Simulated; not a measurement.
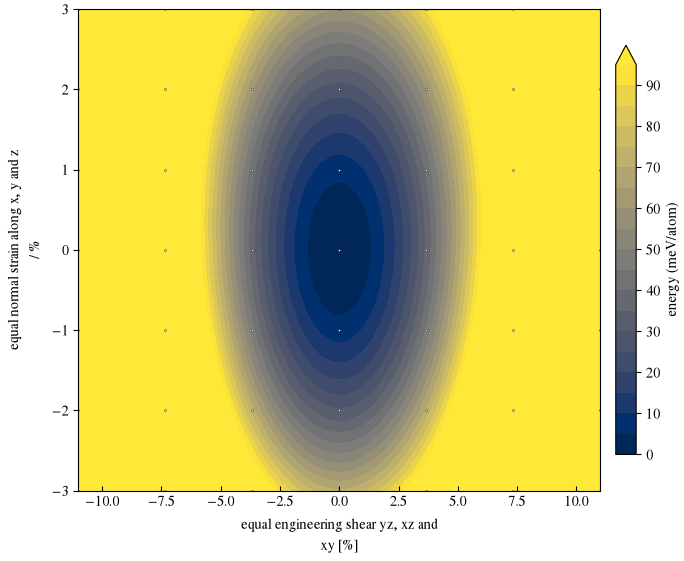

C (P6_3/mmc, No. 194; 12 atoms in the cell). The energy is mapped over two homogeneous strains (x along [1 0 0], y along [1 2 0], z along [0 0 1] of the conventional cell). The first coordinate is: equal engineering shear yz, xz and xy; the second: equal normal strain along x, y and z. Nothing is relaxed (fractional coordinates fixed). The grid has 7 × 7 points. Points are written as (first, second). Energies: meV/atom, counted from the lowest grid point. The calculation used DFT LDA, scalar-relativistic, plane waves, PAW. Settings: cutoff 520 eV, k-mesh 12×12×2 in the order of the run's cell vectors, gaussian smearing 0.05 eV, no spin polarisation.

Drawn: filled contours, dots at the grid points, one colour for all values above the top of the scale. Between grid points the surface is interpolated.

### Where is the minimum, and how stiff is the crystal against these two strains (in GPa)?

The interpolated minimum is at 0.0 % and 0.0 %. Divided by the cell volume of 66.1 Å³, the second derivatives of the energy there are about 1600 GPa along the first strain and 4200 GPa along the second, with a cross term of about 0 GPa (clamped ions). Round the minimum the two coordinates are nearly uncoupled.

PAW datasets: the set soft_1.

The run behind this (12 atoms in its input) needed 18 min of wall time on 2 threads of Arm Neoverse N1. The command was `dft run input.yaml --threads 2 --pin off --max-ram 4096MiB --backend cpu --events-out ev --progress --plain --runs-dir out`. The host was shared, so the time is rough. The program was a development build.
